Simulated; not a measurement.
# Run report: LaN, band-structure calculation (part 2 of 2)

Continued. System: LaN (P6₃mc, 4 atoms in the cell). Method: DFT, HSE06, plane waves, PAW, no spin polarisation; cutoff 420 eV, 6×6×4 k-mesh, fixed occupations. The structure derives from a Materials Project entry. The geometry comes from this level: r2SCAN (a point of a series of strains). It belongs to a series of runs on one base structure; here: epitaxial_xy strain -0.3%.

Geometry of the input (Å; fractional positions):
```
4.1407  0.0000  0.0000
-2.0704  3.5860  0.0000
0.0000  0.0000  5.9058
La 0.3333  0.6667  0.9965
La 0.6667  0.3333  0.4965
N  0.3333  0.6667  0.4135
N  0.6667  0.3333  0.9135
```

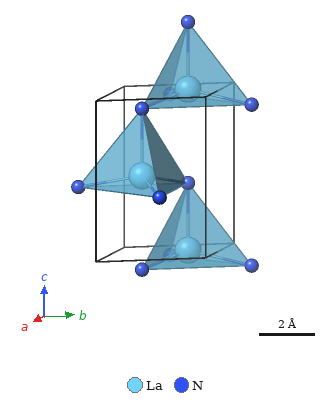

The structure (polyhedral view of the cell of the calculation, seen slightly off an axis; polyhedra are completed across the faces of the cell).

**What the program printed, continued**
```
SCF iter   1: F=—  HF=-13282.160360 eV  |F-HF|=—  |Δ(HF+E_count)|=         —  Δρ=8.45e-3  dr2=1.23e-1  ethr=1.77e-6  ⟨swp⟩=16.7  Hψ=3696  notcnv=0
preconditioner: auto → none  [insulator: Δε(μ)=2.180 eV  Ē_g=13.872 eV  n_scr=22 (ndim 8)  ℏωp=21.0 eV  f_vac=0.004]
SCF iter   2: F=—  HF=-13282.133247 eV  |F-HF|=—  |Δ(HF+E_count)|=   2.71e-2  Δρ=8.55e-3  dr2=6.71e-2  ethr=1.77e-6  ⟨swp⟩=9.0  Hψ=2961  notcnv=0  defer=58
SCF iter   3: F=—  HF=-13282.120133 eV  |F-HF|=—  |Δ(HF+E_count)|=   1.31e-2  Δρ=1.92e-3  dr2=5.76e-3  ethr=1.77e-6  ⟨swp⟩=7.3  Hψ=2429  notcnv=0
SCF iter   4: F=—  HF=-13282.144893 eV  |F-HF|=—  |Δ(HF+E_count)|=   2.48e-2  Δρ=1.68e-3  dr2=4.15e-3  ethr=1.77e-6  ⟨swp⟩=9.4  Hψ=2510  notcnv=0  defer=40
SCF iter   5: F=—  HF=-13282.143807 eV  |F-HF|=—  |Δ(HF+E_count)|=   1.09e-3  Δρ=4.50e-4  dr2=1.85e-4  ethr=1.77e-6  ⟨swp⟩=5.7  Hψ=1777  notcnv=0  defer=2
SCF iter   6: F=—  HF=-13282.143781 eV  |F-HF|=—  |Δ(HF+E_count)|=   2.53e-5  Δρ=6.40e-5  dr2=3.26e-5  ethr=4.21e-7  ⟨swp⟩=2.6  Hψ=1005  notcnv=0  defer=10
SCF iter   7: F=—  HF=-13282.144218 eV  |F-HF|=—  |Δ(HF+E_count)|=   4.37e-4  Δρ=1.60e-4  dr2=1.52e-5  ethr=1.23e-8  ⟨swp⟩=8.8  Hψ=2660  notcnv=0  defer=74
SCF iter   8: F=-13282.144214 eV  HF=-13282.144215 eV  |F-HF|=1.68e-6  |Δ(HF+E_count)|=   3.14e-6  Δρ=2.60e-5  dr2=8.82e-7  ethr=1.23e-8  ⟨swp⟩=5.6  Hψ=1521  notcnv=0  defer=36
SCF 2 stopped early in 8 iterations: F = -13282.144214 eV  dr2 = 8.82e-7
  Residual-converged pass: ⟨swp⟩=4.0  Hψ=1472  notcnv=0  max |occ|·‖R‖ = 5.7e-6 eV (tolerance 6.7e-6 eV)  dr2=8.24e-7  dr2_onsite=2.21e-8  max |Δocc| = 0.0e0
  greatest PAW one-centre occupation: 0.976 electrons in one spin orbital (limit 2), on the La atom at site 1 (counted from 0), in its partial waves of l = 0
hybrid outer 1: dexx = +2.842e-2 eV, tail = 5.76e-5 eV
Exchange kernel: α = 0.2500, screened, ω = 0.2079 Å⁻¹, Wigner–Seitz truncation, v(0) = 1046.7763 eV·Å³, q-mesh 6×6×4, nearest image of the exchange supercell L = 23.62 Å, pair-density grid 24×24×30, without the augmentation charges, whose exchange is taken in its separable form by FFT convolution over the k-point mesh (sized by the pseudopotential files, 24×24×40 at the most), smooth part of the exact exchange by density-matrix convolution
Frozen-core exchange: fock
SCF iter   1: F=—  HF=-13282.143267 eV  |F-HF|=—  |Δ(HF+E_count)|=         —  Δρ=1.10e-4  dr2=1.42e-5  ethr=9.00e-7  ⟨swp⟩=8.0  Hψ=1524  notcnv=0
preconditioner: auto → none  [insulator: Δε(μ)=2.132 eV  Ē_g=13.738 eV  n_scr=22 (ndim 8)  ℏωp=21.0 eV  f_vac=0.011]
SCF iter   2: F=—  HF=-13282.143263 eV  |F-HF|=—  |Δ(HF+E_count)|=   3.50e-6  Δρ=2.73e-5  dr2=9.10e-7  ethr=4.25e-8  ⟨swp⟩=5.6  Hψ=1397  notcnv=0
SCF iter   3: F=—  HF=-13282.143265 eV  |F-HF|=—  |Δ(HF+E_count)|=   1.68e-6  Δρ=2.50e-5  dr2=8.06e-7  ethr=2.18e-9  ⟨swp⟩=6.8  Hψ=1925  notcnv=0  defer=44
SCF iter   4: F=—  HF=-13282.143265 eV  |F-HF|=—  |Δ(HF+E_count)|=   2.01e-7  Δρ=1.50e-6  dr2=1.05e-8  ethr=2.18e-9  ⟨swp⟩=5.7  Hψ=1508  notcnv=0  defer=25
SCF iter   5: F=—  HF=-13282.143265 eV  |F-HF|=—  |Δ(HF+E_count)|=   6.34e-8  Δρ=4.36e-6  dr2=2.24e-8  ethr=7.31e-12  ⟨swp⟩=6.5  Hψ=2207  notcnv=0  defer=94
SCF iter   6: F=—  HF=-13282.143265 eV  |F-HF|=—  |Δ(HF+E_count)|=   4.53e-9  Δρ=1.59e-6  dr2=3.60e-9  ethr=7.31e-12  ⟨swp⟩=6.2  Hψ=1624  notcnv=0  defer=45
SCF iter   7: F=-13282.143265 eV  HF=-13282.143265 eV  |F-HF|=1.39e-9  |Δ(HF+E_count)|=   1.24e-9  Δρ=1.17e-6  dr2=1.61e-9  ethr=7.31e-12  ⟨swp⟩=5.0  Hψ=1396  notcnv=0  defer=83
SCF 3 converged in 7 iterations: F = -13282.143265 eV  dr2 = 1.61e-9
  Residual-converged pass: ⟨swp⟩=3.1  Hψ=1182  notcnv=0  max |occ|·‖R‖ = 5.3e-7 eV (tolerance 6.3e-7 eV)  dr2=1.47e-9  dr2_onsite=4.18e-11  max |Δocc| = 0.0e0
hybrid outer 2: dexx = +1.758e-6 eV, tail = 2.48e-8 eV, Δε = 5.10e-3 eV (about 1.27e-4 eV left of the loop's levels), ΔF = 2.19e-3 eV/Å (tail 6.02e-4)
the search or the solves at the SCF's close seem to have found levels that the self-consistency loop had missed (the run counts 2). By its estimate they hold under 1e-12 electrons; where the run keeps them, the occupations were computed again with them
NSCF: frozen V_eff on 6 k-points
hybrid SCF converged: 2 outer / 15 inner (+4 warm-up), last move |dexx| = 1.76e-6 eV, tail = 2.48e-8 eV
Stability not checked: this state was not tested for a lower state beside it, because the functional holds exact exchange (a hybrid, or Hartree-Fock), whose exchange loop this test does not read (fock_operator; see scf.lower_state_search)
Free energy (F): -13282.143265 eV
Frozen-core exchange: fock
Harris-Foulkes:  -13282.143265 eV  (|F-HF|=1.39e-9)
Internal energy: -13282.143265 eV  (E = F + TS)
E sigma→0 (E₀):  -13282.143265 eV
Fermi energy:    8.979485 eV
--- Per-component energies (eV) ---
  E_band       = -108.599851
  E_kinetic    = 644.453024
  E_local      = -1151.959157  (includes V_loc(G=0)·N_el)
  E_nonlocal   = 277.593663
  E_hartree    = 390.127312
  E_xc         = -324.092723
  E_vxc        = -361.020381  (∫ρ·V_xc dr)
  E_exx        = -70.398788  (= α·E_x^exact, valence–valence)
  E_paw        = -11100.240712  (= ΣΔE_a)
  E_vpaw       = -157.122887  (= ΣTr[D̂ρ^β])
  E_aug_tail   = 0.000180  (compensation charges beyond the density's cutoff)
  E_ewald      = -1947.241643
  E_core_change = -0.384418  (= ΣΔE_core)
  E_smearing   = -0.000000  (= −TS)
  E_closure    = -0.000002  (closes the sum)
  Σ components = -13282.143265   (vs F -13282.143265, Δ=1.82e-12)
--- Forces (eV/Å), atoms counted from 1 ---
  atom   1  La     0.00000000    -0.00000000     0.04217474
  atom   2  La    -0.00000000     0.00000000     0.04217474
  atom   3  N      0.00000000    -0.00000000    -0.04213663
  atom   4  N     -0.00000000     0.00000000    -0.04213663
  max |Σ_I F_I| component: 7.62e-5 eV/Å
--- Stress (GPa, compression-positive) ---
       -0.727650       0.000000       0.000000
        0.000000      -0.727650       0.000000
        0.000000      -0.000000      -0.886805
  P = ⅓ Tr σ = -0.7807 GPa (-7.807 kbar)
--- Band table (eV; the first three rows and the last of 21) ---
  k-point 0: bands = ["-24.4032", "-24.1717", "-8.3463", "-6.9418", "-6.9418", "-6.6332", "-6.6332", "-6.4782", "-4.2773", "-3.7340", "6.4254", "6.4254", "7.1204", "7.1204", "7.4553", "8.4621", "11.1129", "12.9344", "12.9344", "13.9003", "13.9178"]
  k-point 1: bands = ["-24.3702", "-24.2065", "-8.1656", "-6.9282", "-6.8975", "-6.8975", "-6.6793", "-6.6793", "-3.9282", "-3.6462", "6.4864", "6.4864", "6.9734", "6.9734", "7.0170", "7.7994", "11.6871", "13.3561", "13.3561", "13.4312", "14.4875"]
  k-point 2: bands = ["-24.2892", "-24.2892", "-7.6505", "-7.6505", "-6.7893", "-6.7893", "-6.7893", "-6.7893", "-3.5975", "-3.5975", "6.6883", "6.6883", "6.6883", "6.6883", "6.9422", "6.9422", "12.5739", "12.5739", "14.3179", "14.3179", "14.3179"]
  k-point 20: bands = ["-24.2098", "-24.2098", "-8.7198", "-8.7198", "-7.2646", "-7.2646", "-6.6965", "-6.6965", "-2.3046", "-2.3046", "6.6189", "6.6189", "7.5411", "7.5411", "8.1691", "8.1691", "11.9607", "11.9607", "14.1288", "14.1288", "14.7508"]
```

**File bands.tsv**
```
# k_distance	band_0	band_1	band_2	band_3	band_4	band_5	band_6	band_7	band_8	band_9	band_10	band_11	band_12	band_13	band_14	band_15	band_16	band_17	band_18	band_19	band_20
# fermi_ev = 8.979485
# lock_threshold_ev = 1e-6
# [0, 0, 0] at k_distance = 0.000000
# [0.5, 0, 0] at k_distance = 0.876079
# [0.3333333333, 0.3333333333, 0] at k_distance = 1.381883
# [0, 0, 0.5] at k_distance = 2.524830
# [0.5, 0, 0.5] at k_distance = 3.400909
# [0.3333333333, 0.3333333333, 0.5] at k_distance = 3.906714
# levels_relative_to = fermi_ev
# free_energy_ev = -13282.143265
# largest_residual_norms_ev = 1.363e-4 2.401e-4 5.721e-4 5.949e-4 2.770e-4 2.606e-4 1.971e-4 1.975e-4 9.097e-4 8.798e-4 2.113e-3 2.271e-3 2.743e-3 1.411e-3 1.448e-3 1.685e-3 1.173e-3 9.969e-4 3.318e-3 4.026e-3 2.973e-3
0.000000	-33.382685	-33.151207	-17.325740	-15.921278	-15.921278	-15.612668	-15.612668	-15.457688	-13.256832	-12.713450	-2.554071	-2.554071	-1.859110	-1.859110	-1.524144	-0.517340	2.133423	3.954878	3.954878	4.920811	4.938298
0.876079	-33.237081	-33.160124	-17.577443	-17.276266	-16.349935	-16.196179	-15.864534	-15.730160	-11.596647	-11.567365	-2.254078	-1.768675	-1.433808	-0.774250	-0.728384	-0.303568	2.620412	3.533999	4.046049	4.755850	4.792027
1.381883	-33.189962	-33.189962	-17.419107	-17.419107	-16.518515	-16.079080	-16.079080	-15.946762	-11.315574	-11.315574	-1.646384	-1.535781	-1.535781	-1.109011	-1.109011	0.000000	2.454564	3.317438	4.211790	4.211790	4.777699
2.524830	-33.268695	-33.268695	-16.630010	-16.630010	-15.768740	-15.768740	-15.768740	-15.768740	-12.576971	-12.576971	-2.291230	-2.291230	-2.291230	-2.291230	-2.037332	-2.037332	3.594367	3.594367	5.338409	5.338409	5.338409
3.400909	-33.198237	-33.198237	-17.690289	-17.690289	-15.970293	-15.970293	-15.752894	-15.752894	-11.516287	-11.516287	-2.690357	-2.690357	-1.202311	-1.202311	-0.890590	-0.890590	3.626055	3.626055	5.255057	5.255057	5.444651
3.906714	-33.189335	-33.189335	-17.699286	-17.699286	-16.244057	-16.244057	-15.676030	-15.676030	-11.284078	-11.284078	-2.360635	-2.360635	-1.438419	-1.438419	-0.810391	-0.810391	2.981236	2.981236	5.149271	5.149271	5.771345
```

**File rho_z.tsv**
```
# z_ang	rho[e/angstrom^3]
# format = dft-planar-average/11
# lattice	4.140721136	0.000000000	0.000000000
# lattice	-2.070360568	3.585969694	0.000000000
# lattice	0.000000000	0.000000000	5.905756436
# sites	4
# site	57	-0.000000000	2.390646462	5.885091336
# site	57	2.070360568	1.195323231	2.932213119
# site	7	-0.000000000	2.390646462	2.442025238
# site	7	2.070360568	1.195323231	5.394903456
0.000000	5.794226e-1
0.147644	5.167872e-1
0.295288	4.551724e-1
0.442932	3.868087e-1
0.590576	3.083752e-1
0.738220	2.273945e-1
0.885863	1.585522e-1
1.033507	1.125707e-1
1.181151	9.097985e-2
1.328795	8.999244e-2
1.476439	1.066465e-1
1.624083	1.424572e-1
1.771727	2.034146e-1
1.919371	2.967050e-1
2.067015	4.192676e-1
2.214659	5.453908e-1
2.362303	6.414955e-1
2.509946	6.890066e-1
2.657590	6.858247e-1
2.805234	6.420380e-1
2.952878	5.794226e-1
3.100522	5.167872e-1
3.248166	4.551724e-1
3.395810	3.868087e-1
3.543454	3.083752e-1
3.691098	2.273945e-1
3.838742	1.585522e-1
3.986386	1.125707e-1
4.134030	9.097985e-2
4.281673	8.999244e-2
4.429317	1.066465e-1
4.576961	1.424572e-1
4.724605	2.034146e-1
4.872249	2.967050e-1
5.019893	4.192676e-1
5.167537	5.453908e-1
5.315181	6.414955e-1
5.462825	6.890066e-1
5.610469	6.858247e-1
5.758113	6.420380e-1
```

**Key numbers**

```json
{"quantity": "outcome", "value": "converged"}
{"quantity": "space group (tolerance 0.01 Å)", "value": "P6₃mc (186)"}
{"quantity": "electrons treated", "value": "32"}
{"quantity": "free energy", "value": "−13282.1433 eV"}
{"quantity": "Fermi energy", "value": "8.979 eV"}
{"quantity": "gap on the k-point mesh", "value": "2.13 eV"}
{"quantity": "pressure", "value": "−0.78 GPa"}
{"quantity": "largest force (length of the vector)", "value": "0.042 eV/Å"}
{"quantity": "hardware", "value": "4 threads of Intel Xeon (Sapphire Rapids), 32 GiB of memory available, shared host"}
{"quantity": "wall time", "value": "95 s (CPU time 5.4 min)"}
{"quantity": "peak memory", "value": "2.3 GiB"}
```

**Remarks**

Warnings of the run: the exchange loop's threshold is looser than advised for the stress; the SCF threshold is looser than advised for the printed stress.
